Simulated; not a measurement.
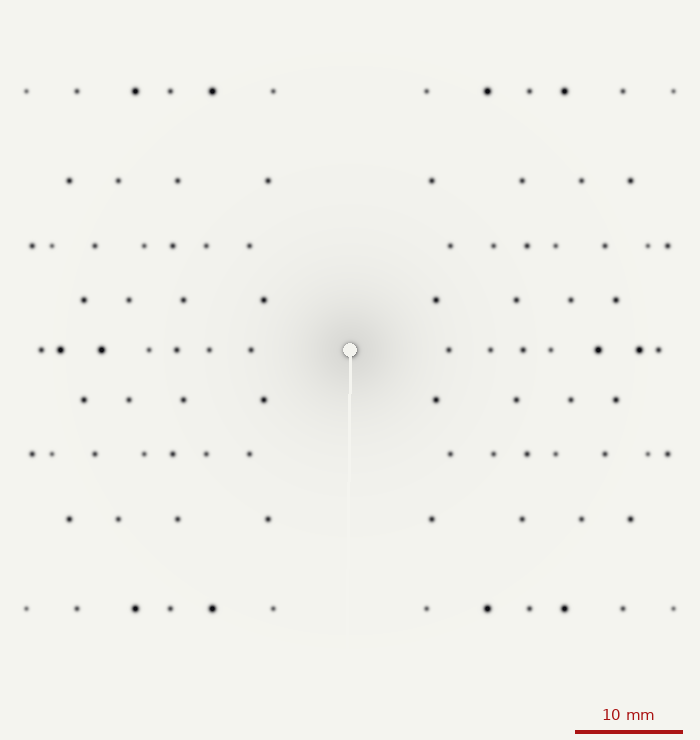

Simulated X-ray rotation photograph: Cu Kα radiation (λ = 1.5418 Å), cylindrical film of radius 28.65 mm unrolled, rotation axis vertical and normal to the beam, kinematic intensities without Lorentz or polarisation factors, the film spanning ±63° about the beam; spots down to d = 1.37 Å.

Question: What lattice repeat along the rotation axis do the layer lines give?

Answer: The first layer line lies 4.7 mm from the equator, so tan ν = 0.164, sin ν = 0.162 and the period is λ/sin ν = 9.52 Å. Further lines follow at 9.8, 15.9, 24.4 mm.

The crystal is Si, space group Im-3m (No. 229), a = 6.73 Å. Structure: the geometry relaxed with DFT PBE, scalar-relativistic, plane waves, PAW.

Question: About which axis was it rotated?

Answer: About [110] (or an equivalent direction), whose length in the conventional cell is 9.522 Å.

Run time: the PBE cell relaxation behind this (6 atoms in its input) took 7.4 s on one thread (processor not recorded). The program was a development build.
